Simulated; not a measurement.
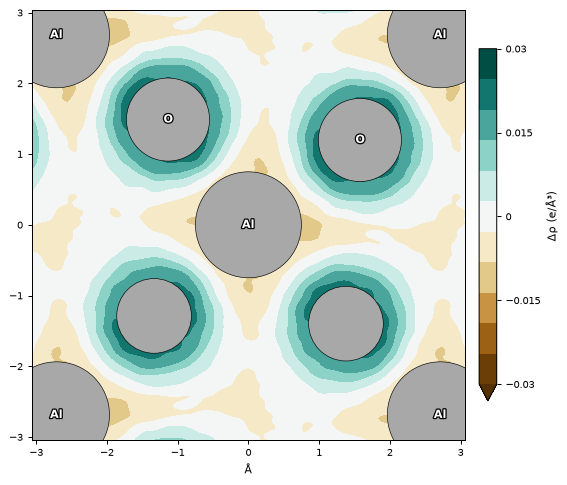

AlBiO3. Difference of the valence pseudo-densities of two functionals at the same geometry, on the (101) plane of the calculation cell: one of PBE and r2SCAN less the other.

Both computed with an electronic-structure code (plane waves, PAW), on the same k-point mesh. Grey discs cover the atomic cores.

> Which was subtracted from which, and what does the map show?

It is r2SCAN less PBE. Against PBE, r2SCAN gives less density around Al (−0.005 e/Å³ on average at 1.0 Å from the nucleus) and more density around O (+0.015 e/Å³ on average at 0.7 Å from the nucleus).

Of two timed runs behind this, the shorter needed 17 s of wall time and the longer 2.5 min, on 4 threads of Intel Xeon at 2.5 GHz (Skylake/Cascade Lake). Shared hosts; development build.
